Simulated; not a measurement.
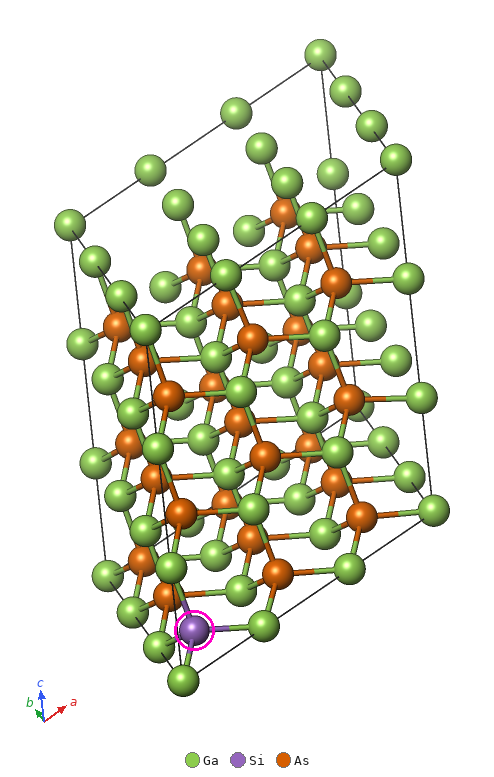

Ball-and-stick representation of a periodic structure, projected slightly off an axis. Atoms at the boundary of the simulation cell (the box) are drawn once for each face, edge or corner they touch.

The box has a = 11.993 Å, b = 11.993 Å, c = 11.993 Å, α = 60.00°, β = 60.00°, γ = 60.00°.

Sticks mark As–Ga up to 3.09 Å, Ga–Si up to 2.97 Å (cut-off distances).

The composition is Ga27SiAs26.

Q: To which lattice type does it belong?

A: Face-centred cubic.

Q: What element is marked by the ring, and how is it coordinated?

A: It is the only silicon atom in the cell, bonded to four Ga in a tetrahedral arrangement at about 2.4 Å.

Q: How many neighbours does As have, and of what kind?

A: Each As has four Ga in a tetrahedral arrangement at about 2.4 Å.

Q: How do the bonded atoms link up through the crystal?

A: The bonds build a three-dimensional framework.

It goes back to a structure as deposited in the Crystallography Open Database, repeated into a supercell with a point defect put in. The atoms were relaxed in a fixed cell with the program, DFT, PBE, plane-wave PAW, scalar-relativistic, frozen cores.

Cost: the run behind this (54 atoms in its input) took 79 s of wall time on 4 threads of AMD EPYC 9R45 (Zen 5), with a peak memory of 5.5 GiB. Command: `dft run input.yaml --threads 4 --pin off --max-ram 8192MiB --backend cpu --events-out ev --progress --plain --runs-dir out`. The host was shared, so the time is rough. The program was a development build.
